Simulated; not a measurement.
# La2PdO4 (I4/mmm): the equilibrium volume, part 2 of 2

At what volume is La2PdO4 (I4/mmm) free of pressure?

DFT PBE, scalar-relativistic, plane waves, PAW.

## Step 4: Full relaxation

input.yaml

```yaml
crystal:
  lattice:
    - [-2.042330048, 2.042330048, 6.3340878339]
    - [2.042330048, -2.042330048, 6.3340878339]
    - [2.042330048, 2.042330048, -6.3340878339]
  atoms:
    - { symbol: La, position: [0.3485411758, 0.3485411758, 0.0] }
    - { symbol: La, position: [0.6514588242, 0.6514588242, 0.0] }
    - { symbol: Pd, position: [0.0, 0.0, 0.0] }
    - { symbol: O, position: [0.5, 0.0, 0.5] }
    - { symbol: O, position: [0.0, 0.5, 0.5] }
    - { symbol: O, position: [0.75, 0.25, 0.5] }
    - { symbol: O, position: [0.25, 0.75, 0.5] }
basis:
  ecutwfc: 420
kpoints:
  mp_grid: { grid: [10, 10, 10] }
hamiltonian:
  xc: pbe
scf:
  occupations: { method: gaussian, width: 0.05 }
output:
  forces: true
  stress: true
  eigenvalues: true
relax:
  adjacent_minimum: "off"
  f_tol: 0.005
  max_steps: 80
  cell: { stress_tol: 0.05 }
```

Run with:

```
dft run input.yaml --threads 8 --pin off --max-ram 14336MiB --backend cpu --events-out ev --progress --plain --runs-dir out
```

The log of the run, shortened:

```text
Warning: RAYON_NUM_THREADS=8 ignored (pool sized by the plan → 8); use --threads N
[...]
Pseudopotentials: kind: paw
Pseudopotential: La, paw, valence charge 11, recommended cutoff 420 eV (normal), La.paw
Pseudopotential: Pd, paw, valence charge 18, recommended cutoff 420 eV (normal), Pd.paw
Pseudopotential: O, paw, valence charge 6, recommended cutoff 420 eV (normal), O.paw
Functional definition: PBE
[...]
Crystal: 7 atoms, lattice volume = 105.681 Å³
[...]
  atoms:
    - { symbol: La, position: [0.3485983022193447, 0.3485983022193447, -1.0237463306723698e-36] }
    - { symbol: La, position: [0.6514016977806553, 0.6514016977806553, -1.4953890172103486e-36] }
    - { symbol: Pd, position: [3.05659687516167e-21, 3.056596875161677e-21, 7.321190890327389e-36] }
    - { symbol: O, position: [0.5, 3.0565968751616645e-21, 0.5] }
    - { symbol: O, position: [3.0565968751616705e-21, 0.5, 0.5] }
    - { symbol: O, position: [0.75, 0.25, 0.5] }
    - { symbol: O, position: [0.25, 0.75, 0.5] }
```

Run time: 39 s. Hardware: 8 threads of Intel Xeon Platinum 8259CL at 2.50GHz (Skylake/Cascade Lake), shared host; peak memory 0.86 GiB.

Relaxation path:

```tsv
step	energy from step 1 (meV/atom)	largest force component (eV/Å)	pressure (GPa)	volume (Å³/atom)
1	0.0	0.027	0.20	15.097
2	0.0	0.065	-0.05	15.110
3	0.0	0.008	0.05	15.110
4	0.0	0.001	0.01	15.111
5	0.0	0.001	0.01	15.111
```

Step 1 is the start. Step 2 was tried and not accepted. Step 5 repeats the geometry before it on a plane-wave basis chosen anew for the final cell, which leaves the energy as it was. The run keeps the 16 symmetry operations that it found, so it can't reach a distortion that breaks them.

Read off: volume 15.111 Å³/atom, pressure 0.01 GPa, metallic.

## Step 5: The way to zero pressure

```tsv
step	level	mesh	relaxed	volume (Å³/atom)	pressure (GPa)
2	PBE	6×6×6	nothing	14.970	0.95
3	PBE	8×8×8	all	15.097	0.19
4	PBE	10×10×10	all	15.111	0.01
```

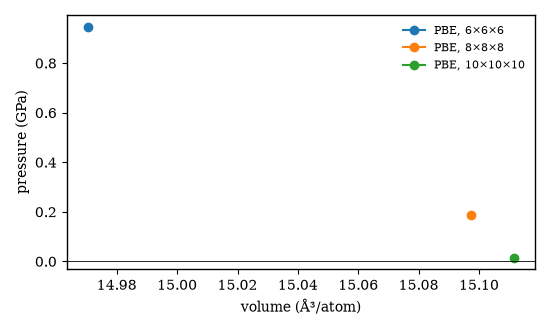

Pressure against volume, run by run.

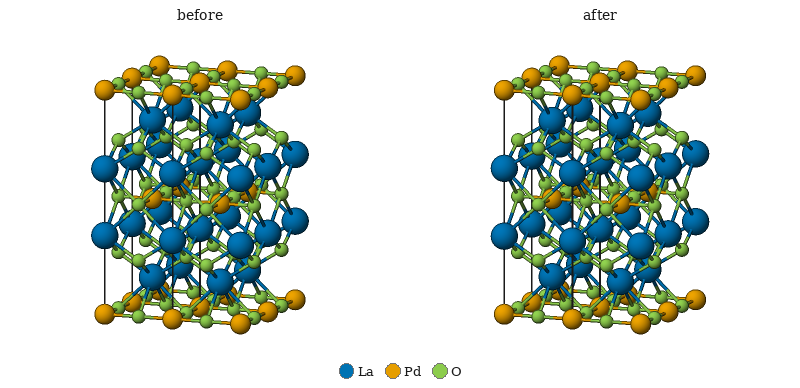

Before and after, drawn at the same scale. Drawn in the start's conventional cell.

The cell before and after:

| cell as typed | before | after | change |
| --- | --- | --- | --- |
| a (Å) | 6.954 | 6.959 | +0.1 % |
| b (Å) | 6.954 | 6.959 | +0.1 % |
| c (Å) | 6.954 | 6.959 | +0.1 % |
| α (°) | 145.98 | 145.84 | -0.14° |
| β (°) | 145.98 | 145.84 | -0.14° |
| γ (°) | 48.87 | 49.08 | +0.20° |
| volume (Å³/atom) | 14.970 | 15.111 | +0.9 % |
| shortest distance (Å) | 2.034 | 2.044 | +0.5 % |
| space group | I4/mmm | I4/mmm | same |

## Step 6: What came out

The summary covers parts 1 to 2. Changes of volume or cell count from the first structure of part 1.

```
         quantity                                                                       value
           volume                                                              15.111 Å³/atom
         pressure                                                                    0.01 GPa
conventional cell  a = 4.088 Å, b = 4.088 Å, c = 12.662 Å, α = 90.00°, β = 90.00°, γ = 90.00°
  gap on the mesh                                                                none (metal)
```

From the first run shown, the volume went from 14.97 to 15.11 Å³/atom (+0.9 %) in 3 runs, where the pressure is zero within 0.01 GPa.
